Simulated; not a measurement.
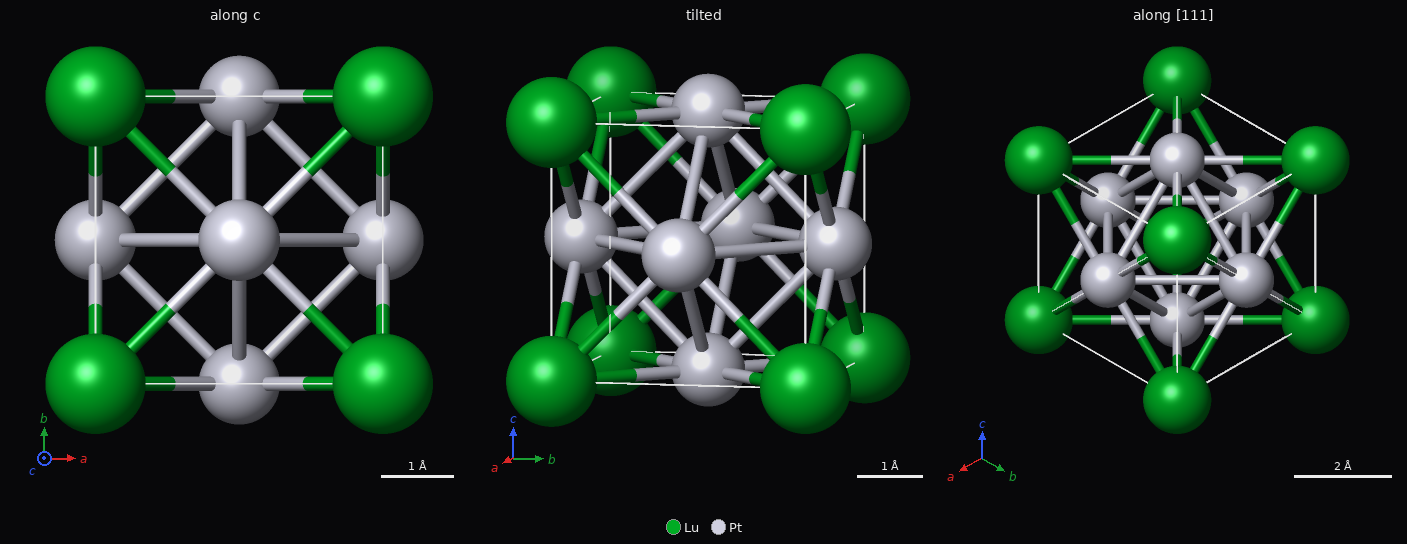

View along the c axis, slightly off an axis and along [111], drawn as a ball-and-stick model. The edges of the conventional unit cell are marked.

A stick is drawn for Lu–Pt up to 3.20 Å, Pt–Pt up to 3.20 Å (cut-off distances).

### Which compound is drawn?

LuPt₃. The cell holds 1 Lu, 3 Pt, counting shared atoms by their share.

### State the space group and its number.

Pm-3m (No. 221), with Lu on 1a and Pt on 3c.

### Which prototype does it follow?

Cu₃Au (L1₂) type.

It derives from a structure listed in the Materials Project. Earlier steps of the study may have refined or changed the cell and positions. The program was used for an electronic-structure calculation on it.

At this level of theory the cell isn't at rest (compressed, at 6 GPa), so its distances can differ from those at equilibrium, the more so the softer the solid.

The PBE single point behind this (4 atoms in its input) took 2.5 s of wall time on one thread of Arm Neoverse V2, with a peak memory of 0.33 GiB. The host was shared, and the program was a development build.
